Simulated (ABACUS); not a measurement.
**Electronic-structure run, with input and output: BP (part 1 of 2)**

The run: band-structure run of BP (F-43m, 2 atoms in the cell). Method and program: Kohn-Sham DFT of a periodic cell, SCAN, SG15 ONCV 1.2 PBE, no spin polarisation (ABACUS 3.10.1).

The structure derives from an entry of the Crystallography Open Database.

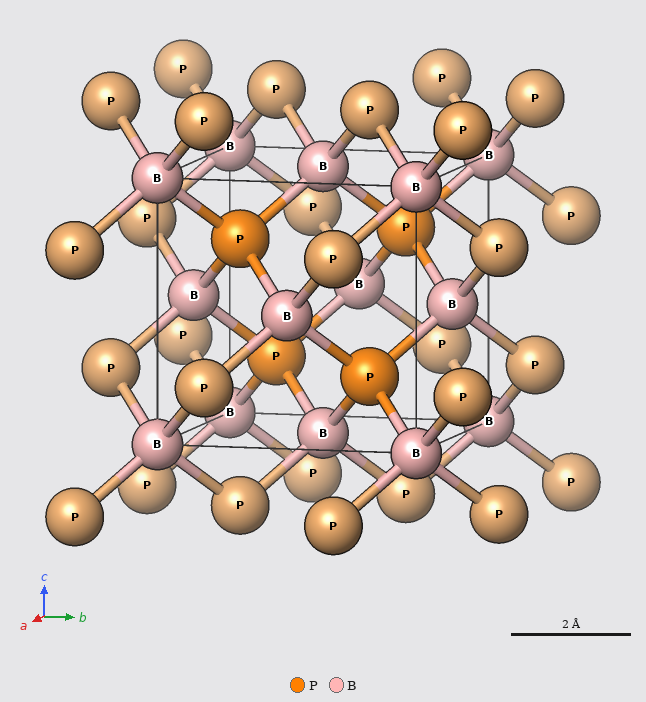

**Figure 1.** The input geometry (ball-and-stick view of the cell 4 times as large as that of the calculation, set on its symmetry axes, seen slightly off an axis; neighbours outside the cell are drawn fainter). Near neighbours in the crystal (not all of them lie inside the picture): P has 4 B at 1.97 Å; B has 4 P at 1.97 Å.

The input:
```
INPUT_PARAMETERS
suffix              BP
calculation         scf
basis_type          pw
pseudo_dir          ./
symmetry            1
dft_functional      scan
ecutwfc             88
pseudo_rcut         10
nspin               1
nbands              14
ks_solver           dav
smearing_method     fd
smearing_sigma      0.00367493
scf_thr             1e-08
scf_nmax            100
mixing_type         broyden
mixing_beta         0.7
cal_force           1
cal_stress          1
mixing_tau          1
out_chg             1
out_pot             2
out_elf             1
```

File STRU:
```
ATOMIC_SPECIES
P 30.9738 P_ONCV_PBE-1.2.upf
B 10.8100 B_ONCV_PBE-1.2.upf

LATTICE_CONSTANT
6.0638487579

LATTICE_VECTORS
0.0000000000 0.7071067812 0.7071067812
0.7071067812 0.0000000000 0.7071067812
0.7071067812 0.7071067812 0.0000000000

ATOMIC_POSITIONS
Cartesian

P
0.0
1
1.0606601718 1.0606601718 1.0606601718 1 1 1

B
0.0
1
0.0000000000 0.0000000000 0.0000000000 1 1 1
```

File KPT:
```
K_POINTS
0
Gamma
6 6 6 0 0 0
```

Launched with:
```bash
OMP_NUM_THREADS=1 mpirun -np 4 abacus > log
```

Output:
```
ABACUS v3.10.1

               Atomic-orbital Based Ab-initio Computation at UStc

 ------------------------------------------------------------------------------------

 READING GENERAL INFORMATION
                           global_out_dir = OUT.BP/
                           global_in_card = INPUT
                               pseudo_dir = ./
                              orbital_dir =
                                    DSIZE = 4
                                    GSIZE = 1

 READING UNITCELL INFORMATION
                                    ntype = 2
                  lattice constant (Bohr) = 6.06385
              lattice constant (Angstrom) = 3.20885

 READING ATOM TYPE 1
                               atom label = P
                      L=0, number of zeta = 1
                      L=1, number of zeta = 1
                      L=2, number of zeta = 1
             number of atom for this type = 1

 READING ATOM TYPE 2
                               atom label = B
                      L=0, number of zeta = 1
                      L=1, number of zeta = 1
                      L=2, number of zeta = 1
             number of atom for this type = 1

                        TOTAL ATOM NUMBER = 2
CARTESIAN COORDINATES ( UNIT =       6.063848757900 Bohr ).
    atom                   x                   y                   z     mag                  vx                  vy                  vz
tauc_P1            1.0606601718        1.0606601718        1.0606601718  0.0000        0.0000000000        0.0000000000        0.0000000000
tauc_B1            0.0000000000        0.0000000000        0.0000000000  0.0000        0.0000000000        0.0000000000        0.0000000000

                          Volume (Bohr^3) = 157.663
                             Volume (A^3) = 23.3632

 Lattice vectors: (Cartesian coordinate: in unit of a_0)
                   +0           +0.707107           +0.707107
            +0.707107                  +0           +0.707107
            +0.707107           +0.707107                  +0
 Reciprocal vectors: (Cartesian coordinate: in unit of 2 pi/a_0)
            -0.707107           +0.707107           +0.707107
            +0.707107           -0.707107           +0.707107
            +0.707107           +0.707107           -0.707107
 The esolver type has been set to : ksdft_pw

                PAO radial cut off (Bohr) = 10

 Read in pseudopotential file is P_ONCV_PBE-1.2.upf
                     pseudopotential type = NC
          exchange-correlation functional = PBE
                 nonlocal core correction = 0
                        valence electrons = 5
                                     lmax = 1
                           number of zeta = 0
                     number of projectors = 4
                           L of projector = 0
                           L of projector = 0
                           L of projector = 1
                           L of projector = 1
 XC functional updated to : scan
          exchange-correlation functional = SCAN
                PAO radial cut off (Bohr) = 10

 Read in pseudopotential file is B_ONCV_PBE-1.2.upf
                     pseudopotential type = NC
          exchange-correlation functional = PBE
                 nonlocal core correction = 0
                        valence electrons = 3
                                     lmax = 1
                           number of zeta = 0
                     number of projectors = 4
                           L of projector = 0
                           L of projector = 0
                           L of projector = 1
                           L of projector = 1
 XC functional updated to : scan
          exchange-correlation functional = SCAN
     initial pseudo atomic orbital number = 0

 SETUP THE ELECTRONS NUMBER
             electron number of element P = 5
       total electron number of element P = 5
             electron number of element B = 3
       total electron number of element B = 3
            AUTOSET number of electrons:  = 8
                           occupied bands = 4
                                   NBANDS = 14
                                   NLOCAL = 18

 SETUP THE PLANE WAVE BASIS
 energy cutoff for charge/potential (unit:Ry) = 352
            fft grid for charge/potential = [ 40, 40, 40 ]
                        fft grid division = [ 1, 1, 1 ]
        big fft grid for charge/potential = [ 40, 40, 40 ]
                                     nbxx = 16000
                                     nrxx = 16000

 SETUP PLANE WAVES FOR CHARGE/POTENTIAL
                    number of plane waves = 17477
                         number of sticks = 889

 PARALLEL PW FOR CHARGE/POTENTIAL
     PROC   COLUMNS(POT)             PW
        1            222           4369
        2            222           4369
        3            222           4369
        4            223           4370
 --------------- sum -------------------
        4            889          17477
                            number of |g| = 219
                                  max |g| = 326
                                  min |g| = 1.5

----------- Double Check Mixing Parameters Begin ------------
mixing_type: broyden
mixing_beta: 0.7
mixing_gg0: 1
mixing_gg0_min: 0.1
mixing_ndim: 8
----------- Double Check Mixing Parameters End ------------

 LATTICE VECTORS: (CARTESIAN COORDINATE: IN UNIT OF A0)
                   +0           +0.707107           +0.707107
            +0.707107                  +0           +0.707107
            +0.707107           +0.707107                  +0
                       right hand lattice = 1
                                   NORM_A = 1
                                   NORM_B = 1
                                   NORM_C = 1
                           ALPHA (DEGREE) = 60
                           BETA  (DEGREE) = 60
                           GAMMA (DEGREE) = 60

 The lattice vectors have been changed (STRU_SIMPLE.cif)

(for optimal symmetric configuration:)
                             BRAVAIS TYPE = 3
                     BRAVAIS LATTICE NAME = 03. Cubic F (face-centered)
                                    ibrav = 3
                                    IBRAV = 3
                                  BRAVAIS = FACE CENTERED CUBIC
                       LATTICE CONSTANT A = 1.41421
Original cell was already a primitive cell.
                        ROTATION MATRICES = 48
              PURE POINT GROUP OPERATIONS = 24
                   SPACE GROUP OPERATIONS = 24
                                       C2 = 3
                                       C3 = 8
                                       C4 = 0
                                       C6 = 0
                                       S1 = 6
                                       S3 = 0
                                       S4 = 6
                                       S6 = 0
                              POINT GROUP = T_d
                                       C2 = 3
                                       C3 = 8
                                       C4 = 0
                                       C6 = 0
                                       S1 = 6
                                       S3 = 0
                                       S4 = 6
                                       S6 = 0
               POINT GROUP IN SPACE GROUP = T_d

 SETUP K-POINTS
                                    nspin = 1
                   Input type of k points = Monkhorst-Pack(Gamma)
                                   nkstot = 216
                       right hand lattice = 1
(for reciprocal lattice: )
                             BRAVAIS TYPE = 2
                     BRAVAIS LATTICE NAME = 02. Cubic I (body-centered)
                                    ibrav = 2
                       right hand lattice = 1
(for k-lattice: )
                             BRAVAIS TYPE = 2
                     BRAVAIS LATTICE NAME = 02. Cubic I (body-centered)
                                    ibrav = 2
                       right hand lattice = 1
                        ROTATION MATRICES = 48
                               nkstot_ibz = 16
K-POINTS REDUCTION ACCORDING TO SYMMETRY
     IBZ    DIRECT_X    DIRECT_Y    DIRECT_Z  WEIGHT  ibz2bz
       1  0.00000000  0.00000000  0.00000000  0.0046       0
       2  0.16666667  0.16666667  0.16666667  0.0370       1
       3  0.33333333  0.33333333  0.33333333  0.0370       2
       4  0.50000000  0.50000000  0.50000000  0.0185       3
       5  0.16666667  0.16666667  0.00000000  0.0278       7
       6  0.33333333  0.33333333  0.16666667  0.1111       8
       7  0.50000000  0.50000000  0.33333333  0.1111       9
       8  0.50000000  0.33333333  0.33333333  0.1111      10
       9  0.33333333  0.16666667  0.16666667  0.0556      11
      10  0.33333333  0.33333333  0.00000000  0.0278      14
      11  0.50000000  0.50000000  0.16666667  0.1111      15
      12 -0.33333333  0.33333333  0.33333333  0.0556      16
      13  0.50000000  0.50000000  0.00000000  0.0139      21
      14  0.50000000  0.33333333  0.16666667  0.1111      51
      15  0.50000000  0.33333333 -0.33333333  0.1111      52
      16  0.50000000  0.33333333 -0.16666667  0.0556      58

                               nkstot now = 16
[... K-POINTS DIRECT COORDINATES: 16 rows ...]

           k-point number in this process = 16
       minimum distributed K point number = 16
[... stars of the k points ...]

[... K-POINTS CARTESIAN COORDINATES: 16 rows ...]

[... K-POINTS DIRECT COORDINATES: 16 rows ...]

 SETUP PLANE WAVES FOR WAVE FUNCTIONS
     energy cutoff for wavefunc (unit:Ry) = 88
              fft grid for wave functions = [ 40, 40, 40 ]
                    number of plane waves = 2891
                         number of sticks = 265

 PARALLEL PW FOR WAVE FUNCTIONS
     PROC   COLUMNS(POT)             PW
        1             66            722
        2             66            722
        3             66            724
        4             67            723
 --------------- sum -------------------
        4            265           2891

 SETUP NONLOCAL PSEUDOPOTENTIALS IN PLANE WAVE BASIS
 P non-local projectors:
 projector 1 L=0
 projector 2 L=0
 projector 3 L=1
 projector 4 L=1
 B non-local projectors:
 projector 1 L=0
 projector 2 L=0
 projector 3 L=1
 projector 4 L=1
      TOTAL NUMBER OF NONLOCAL PROJECTORS = 16

 Init Non-Local PseudoPotential table :
 Init Non-Local-Pseudopotential done.

                                     npwx = 561

 -------------------------------------------
 SELF-CONSISTENT
 -------------------------------------------
                                 init_chg = atomic

 PW ALGORITHM --------------- ION=   1  ELEC=   1--------------------------------

 Density error is 0.118391120893
                          Error Threshold = 0.01
----------------------------------------------------------
     Energy           Rydberg                 eV
----------------------------------------------------------
 E_KohnSham     -18.9014025627       -257.1667750448
 E_Harris       -18.5199779371       -251.9772267791
 E_Fermi        0.7064079889         9.6111737616
```
